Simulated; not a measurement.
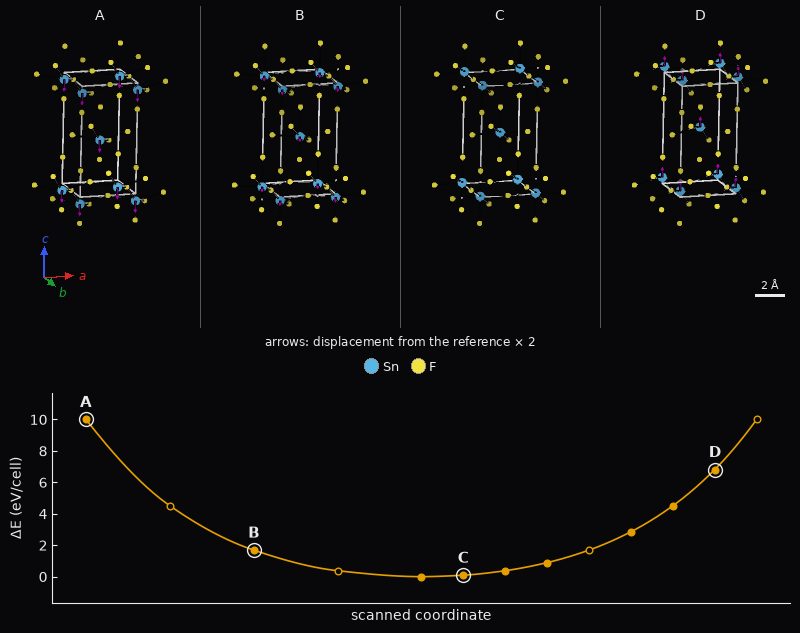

Frames of a one-coordinate scan of crystalline SnF₄ (I4/mmm). Hollow markers are points alike by symmetry, not computed again. Style: ball-and-stick. Shown: the conventional cell (2 times the calculation's cell), along the b axis, with a slight tilt. Purple arrows: displacements from the reference. Lengths and directions refer to the drawn axes.

The calculation used DFT PBEsol, scalar-relativistic, plane waves, PAW. (plane-wave cutoff 420 eV; k-point mesh 8 × 8 × 8; occupations gaussian; smearing width 0.05 eV; no spin polarisation). Energies (free energies at the smearing named) are counted from the cell as listed in its source, which wasn't relaxed.

What is being scanned?

Answer. The whole Sn sublattice is shifted rigidly, towards the nearest copy of atom 2 (F) at 1.879 Å, all else fixed. In the frames the displacement is −0.50 Å (A), −0.25 Å (B), 0.0625 Å (C), 0.4375 Å (D). The lowest computed point lies at the displacement 0.00 Å (0.00 eV/cell). At the ends of the scan the energy is 10.00 eV/cell (−0.50 Å) and 10.00 eV/cell (0.50 Å). A fit over the points gives a curvature at zero of about 48 eV/Å² per cell. The well is symmetric. At the highest point the shortest interatomic distance is 1.38 Å, against 1.88 Å in the reference. The distortion takes the space group from I4/mmm to I4mm.

Run times: 9 of the runs behind this (PBEsol single point; inputs of 5 atoms) needed 4.5 to 6.2 s of wall time each (median 5 s), on one thread of Arm Neoverse V1 (where recorded). Launch command of the longest: `dft run input.yaml --threads 1 --pin off --max-ram 1228MiB --backend cpu --events-out ev --progress --plain --runs-dir out`. Some hosts were shared with other jobs. The program was a development build.
